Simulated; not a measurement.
A periodic structure is given below.

```cif
data_structure
_symmetry_space_group_name_H-M 'P 1'
_symmetry_Int_Tables_number 1
_cell_length_a 2.4989
_cell_length_b 2.4989
_cell_length_c 11.9584
_cell_angle_alpha 90.000
_cell_angle_beta 90.000
_cell_angle_gamma 120.000
_cell_volume 64.67
loop_
_atom_site_label
_atom_site_type_symbol
_atom_site_fract_x
_atom_site_fract_y
_atom_site_fract_z
_atom_site_occupancy
Co1 Co 0.00000 0.00000 0.00000 1
Pd1 Pd 0.66667 0.33333 0.83333 1
Co2 Co 0.66667 0.33333 0.33333 1
Pd2 Pd 0.33333 0.66667 0.16667 1
Co3 Co 0.33333 0.66667 0.66667 1
Pd3 Pd 0.00000 0.00000 0.50000 1
```

What crystal do these data define?

Answer. Its composition is CoPd. Space group: R-3m (No. 166). Lattice: rhombohedral (trigonal R). With Z = 3, the cell contains 3 Co, 3 Pd. Each Co is bonded to six Co and six Pd in a cuboctahedral arrangement (2.50 Å to Co, 2.46 Å to Pd). Each Pd has six Co and six Pd in a cuboctahedral arrangement (2.46 Å to Co, 2.50 Å to Pd). The bonds build a three-dimensional framework.

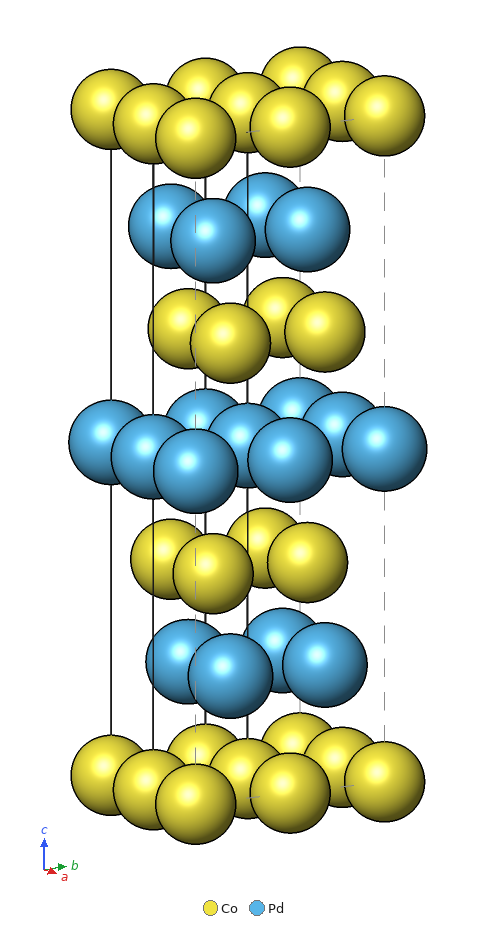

Spheres-only drawing of the structure, looking slightly off an axis. Solid lines give the conventional unit cell, repeated here 2×2×1 times. Colours: cobalt yellow, palladium blue.

The structure was taken from a structure listed in the Materials Project. The cell was then strained or its atoms displaced on purpose. It was the input of a calculation with the program.

At this level of theory the cell isn't at rest (compressed, at 48 GPa), so its distances can differ from those at equilibrium, the more so the softer the solid.

Run time: the run behind this (2 atoms in its input) needed 9.2 s (wall time) on one thread of Arm Neoverse V2, with a peak memory of 0.4 GiB. Command: `dft run input.yaml --threads 1 --pin off --max-ram 3072MiB --backend cpu --events-out ev --progress --plain --runs-dir out`. The host was shared, so the time is rough. The program was a development build.
